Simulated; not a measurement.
# GaSb: a failed or faulty run and its cure

System: GaSb (4 atoms in the cell).
Method of the first run: DFT, PBE, plane waves, PAW, no spin polarisation.

The structure derives from a Materials Project entry. Some settings of this run were made unusual or wrong on purpose. Text and figures count atoms from 1; the logs count them from 0 in places.

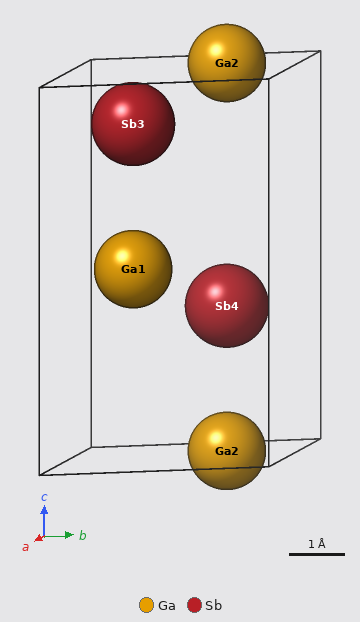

Fig. 1: The structure as given in the input (spheres-only view of the cell of the calculation, seen slightly off an axis; atoms are numbered from 1 in the order of the input).

The input, the first run:
```yaml
crystal:
  lattice:
    - [4.3798021281, 0.0, 0.0]
    - [-2.189901064, 3.7930199065, 0.0]
    - [0.0, 0.0, 7.1079608629]
  atoms:
    - { symbol: Ga, position: [0.6666666667, 0.3333333333, 0.5003538058] }
    - { symbol: Ga, position: [0.3333333333, 0.6666666667, 0.0003538058] }
    - { symbol: Sb, position: [0.6666666667, 0.3333333333, 0.8745461942] }
    - { symbol: Sb, position: [0.3333333333, 0.6666666667, 0.3745461942] }
basis:
  ecutwfc: 420
  ecutrho_ratio: 1
kpoints:
  mp_grid: { grid: [12, 12, 8] }
hamiltonian:
  xc: pbe
scf:
  occupations: { method: gaussian, width: 0.15 }
  max_iter: 60
output:
  forces: true
  eigenvalues: true
  stress: true
```

Launched with:
```bash
dft run input.yaml --threads 2 --pin off --max-ram 5120MiB --backend cpu --events-out ev --progress --plain --runs-dir out
```

Hardware: 2 threads of Intel Xeon @ 2.70GHz, 189 GiB of memory available, shared host.

Output, shortened to warnings, some set-up lines, iterations and results (the first run):
```
Warning: basis.ecutrho_ratio = 1 (ecutrho = 420 eV) is below the records' recommended 1680 eV
Basis set: ecut = 420 eV, 2321 PW (Γ), exchange–correlation on 48×48×72 points (8 copies of the dense FFT grid, shifted against one another)
Symmetry: 12 space group operations
k-points: 95 of 1152 (time reversal used)
Initial density: superposition of atomic densities (neutral atoms: chi_scale 0, normalization atom), corrected by the library's trained network
[...]
SCF iter   1: F=—  HF=-20539.388641 eV  |F-HF|=—  |Δ(HF+E_count)|=         —  Δρ=4.05e-3  dr2=8.27e-3  ethr=1.77e-3  ⟨swp⟩=6.1  Hψ=13160  notcnv=0
SCF iter   2: F=—  HF=-20539.384641 eV  |F-HF|=—  |Δ(HF+E_count)|=   4.00e-3  Δρ=1.01e-3  dr2=7.51e-4  ethr=1.48e-5  ⟨swp⟩=2.0  Hψ=5332  notcnv=0
SCF iter   3: F=—  HF=-20539.384355 eV  |F-HF|=—  |Δ(HF+E_count)|=   2.86e-4  Δρ=7.12e-4  dr2=2.59e-4  ethr=1.34e-6  ⟨swp⟩=2.0  Hψ=4821  notcnv=0
SCF iter   4: F=—  HF=-20539.384448 eV  |F-HF|=—  |Δ(HF+E_count)|=   9.25e-5  Δρ=2.89e-4  dr2=5.93e-5  ethr=4.62e-7  ⟨swp⟩=2.0  Hψ=3633  notcnv=0
SCF iter   5: F=—  HF=-20539.384540 eV  |F-HF|=—  |Δ(HF+E_count)|=   9.28e-5  Δρ=6.76e-5  dr2=2.90e-6  ethr=1.06e-7  ⟨swp⟩=3.0  Hψ=5741  notcnv=0
SCF iter   6: F=—  HF=-20539.384542 eV  |F-HF|=—  |Δ(HF+E_count)|=   1.91e-6  Δρ=1.22e-5  dr2=1.59e-7  ethr=5.18e-9  ⟨swp⟩=2.0  Hψ=5773  notcnv=0
SCF iter   7: F=-20539.384542 eV  HF=-20539.384542 eV  |F-HF|=1.82e-8  |Δ(HF+E_count)|=   4.67e-9  Δρ=5.29e-6  dr2=2.51e-8  ethr=1.79e-10  ⟨swp⟩=8.7  Hψ=13669  notcnv=0
SCF 1 converged in 7 iterations: F = -20539.384542 eV  dr2 = 2.51e-8
SCF converged after 7 iterations
Free energy (F): -20539.384542 eV
Harris-Foulkes:  -20539.384542 eV  (|F-HF|=1.82e-8)
Internal energy: -20539.383590 eV  (E = F + TS)
E sigma→0 (E₀):  -20539.384066 eV
Entropy (-TS):   -0.000953 eV (-0.238 meV/atom)
Fermi energy:    7.454640 eV
--- Per-component energies (eV) ---
  E_band       = -545.279504
  E_kinetic    = 645.085091
  E_local      = -7920.250190  (includes V_loc(G=0)·N_el)
  E_nonlocal   = 1575.660731
  E_hartree    = 3643.120404
  E_xc         = -413.950676
  E_vxc        = -306.964136  (∫ρ·V_xc dr)
  E_paw        = -13131.264973  (= ΣΔE_a)
  E_vpaw       = -1816.580372  (= ΣTr[D̂ρ^β])
  E_aug_tail   = -8.486384  (compensation charges beyond the density's cutoff)
  E_ewald      = -4929.297593
  E_smearing   = -0.000953  (= −TS)
  E_closure    = 0.000000  (closes the sum)
  Σ components = -20539.384542   (vs F -20539.384542, Δ=0.00e0)
--- Forces (eV/Å), atoms counted from 1 ---
  atom   1  Ga    -0.00000000     0.00000000    -0.16687922
  atom   2  Ga     0.00000000     0.00000000    -0.16687922
  atom   3  Sb    -0.00000000     0.00000000     0.16697406
  atom   4  Sb     0.00000000    -0.00000000     0.16697406
  max |Σ_I F_I| component: 1.90e-4 eV/Å
--- Stress (GPa, compression-positive) ---
       15.902675       0.000000      -0.000000
        0.000000      15.902675      -0.000000
       -0.000000      -0.000000      20.485037
  P = ⅓ Tr σ = 17.4301 GPa (174.301 kbar)
settings of this run that can trade accuracy for cost: basis.ecutrho_ratio < 4. Do not mix this run's numbers with those of runs without the same settings; the input reference describes each key
```

### What should be changed in this input?

The input was spoiled on purpose: a density cutoff below the usual four times the waves' (`basis.ecutrho_ratio`). The density grid cannot represent the products of the waves. The program still converged; that alone doesn't make its numbers results for the intended system. Warnings of the run: the cutoff is below the recommended one.

A run of the same system that converges differs from this input as follows (lines with − go, lines with + come):
```diff
-  ecutrho_ratio: 1
-  max_iter: 60
```

Output, shortened to warnings, some set-up lines, iterations and results (the second run):
```
Basis set: ecut = 420 eV, 2321 PW (Γ), exchange–correlation on 60×60×96 points (8 copies of the dense FFT grid, shifted against one another)
Symmetry: 12 space group operations
k-points: 95 of 1152 (time reversal used)
Initial density: superposition of atomic densities (neutral atoms: chi_scale 0, normalization atom), corrected by the library's trained network
[...]
SCF iter   1: F=—  HF=-20535.621019 eV  |F-HF|=—  |Δ(HF+E_count)|=         —  Δρ=1.14e-3  dr2=2.07e-3  ethr=1.77e-3  ⟨swp⟩=6.1  Hψ=13113  notcnv=0
SCF iter   2: F=—  HF=-20535.618237 eV  |F-HF|=—  |Δ(HF+E_count)|=   2.78e-3  Δρ=8.00e-4  dr2=1.29e-3  ethr=3.70e-6  ⟨swp⟩=2.0  Hψ=6552  notcnv=0
SCF iter   3: F=—  HF=-20535.618223 eV  |F-HF|=—  |Δ(HF+E_count)|=   1.45e-5  Δρ=4.48e-4  dr2=4.81e-4  ethr=2.31e-6  ⟨swp⟩=2.0  Hψ=4525  notcnv=0
SCF iter   4: F=—  HF=-20535.618339 eV  |F-HF|=—  |Δ(HF+E_count)|=   1.17e-4  Δρ=2.90e-4  dr2=7.93e-5  ethr=8.58e-7  ⟨swp⟩=2.4  Hψ=5507  notcnv=0
SCF iter   5: F=—  HF=-20535.618305 eV  |F-HF|=—  |Δ(HF+E_count)|=   3.41e-5  Δρ=1.37e-4  dr2=1.86e-5  ethr=1.42e-7  ⟨swp⟩=2.0  Hψ=5771  notcnv=0
SCF iter   6: F=—  HF=-20535.618310 eV  |F-HF|=—  |Δ(HF+E_count)|=   4.82e-6  Δρ=3.30e-5  dr2=2.15e-6  ethr=3.32e-8  ⟨swp⟩=2.0  Hψ=4789  notcnv=0
SCF iter   7: F=—  HF=-20535.618311 eV  |F-HF|=—  |Δ(HF+E_count)|=   1.27e-6  Δρ=1.26e-5  dr2=1.19e-7  ethr=3.83e-9  ⟨swp⟩=2.1  Hψ=5769  notcnv=0
SCF iter   8: F=-20535.618311 eV  HF=-20535.618311 eV  |F-HF|=9.81e-9  |Δ(HF+E_count)|=   1.15e-7  Δρ=4.23e-6  dr2=2.03e-8  ethr=1.79e-10  ⟨swp⟩=8.5  Hψ=13144  notcnv=0
SCF 1 converged in 8 iterations: F = -20535.618311 eV  dr2 = 2.03e-8
SCF converged after 8 iterations
Free energy (F): -20535.618311 eV
Harris-Foulkes:  -20535.618311 eV  (|F-HF|=9.81e-9)
Internal energy: -20535.617254 eV  (E = F + TS)
E sigma→0 (E₀):  -20535.617783 eV
Entropy (-TS):   -0.001057 eV (-0.264 meV/atom)
Fermi energy:    7.426158 eV
--- Per-component energies (eV) ---
  E_band       = -540.456643
  E_kinetic    = 644.788007
  E_local      = -7924.831673  (includes V_loc(G=0)·N_el)
  E_nonlocal   = 1574.239303
  E_hartree    = 3643.154190
  E_xc         = -414.043669
  E_vxc        = -307.111812  (∫ρ·V_xc dr)
  E_paw        = -13129.625577  (= ΣΔE_a)
  E_vpaw       = -1813.861165  (= ΣTr[D̂ρ^β])
  E_aug_tail   = -0.000242  (compensation charges beyond the density's cutoff)
  E_ewald      = -4929.297593
  E_smearing   = -0.001057  (= −TS)
  E_closure    = 0.000000  (closes the sum)
  Σ components = -20535.618311   (vs F -20535.618311, Δ=0.00e0)
--- Forces (eV/Å), atoms counted from 1 ---
  atom   1  Ga    -0.00000000     0.00000000    -0.11506800
  atom   2  Ga     0.00000000    -0.00000000    -0.11506800
  atom   3  Sb    -0.00000000    -0.00000000     0.11506883
  atom   4  Sb    -0.00000000     0.00000000     0.11506883
  max |Σ_I F_I| component: 1.66e-6 eV/Å
--- Stress (GPa, compression-positive) ---
        0.125731       0.000000      -0.000000
        0.000000       0.125731      -0.000000
       -0.000000      -0.000000       1.911198
  P = ⅓ Tr σ = 0.7209 GPa (7.209 kbar)
```

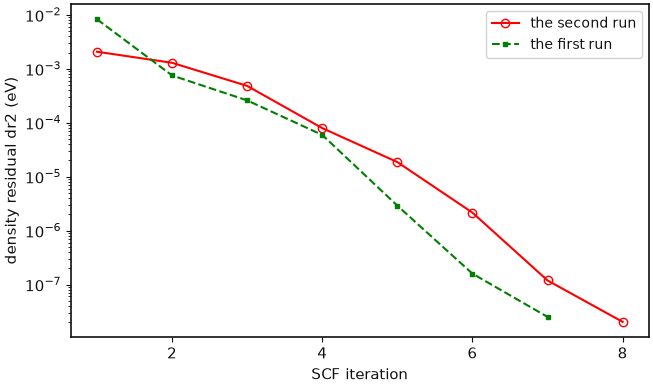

Fig. 2: Convergence of the two runs: density residual dr2 against the SCF iteration. The second run takes 8 iterations in all, and the first run takes 7.

The two runs side by side:

| quantity | the first run | the second run |
| --- | --- | --- |
| outcome | converged | converged |
| free energy per atom (eV) | −5134.8461 | −5133.9046 |
| gap on the mesh (eV) | 0.00 | 0.00 |
| pressure (GPa) | 17.43 | 0.72 |
| largest force (eV/Å) | 0.167 | 0.115 |
| SCF iterations | 7 | 8 |
| irreducible k-points | 95 | 95 |
| plane waves at Γ | 2321 | 2321 |
| wall time (shared host) | 19 s | 23 s |

The free energy of the second run is 941.6 meV per atom higher, which comes mainly from the change of cutoff or grids; a solver setting shouldn't move a converged energy. The pressure goes from 17.43 to 0.72 GPa. The largest force goes from 0.167 to 0.115 eV/Å. The SCF takes 8 iterations against 7.
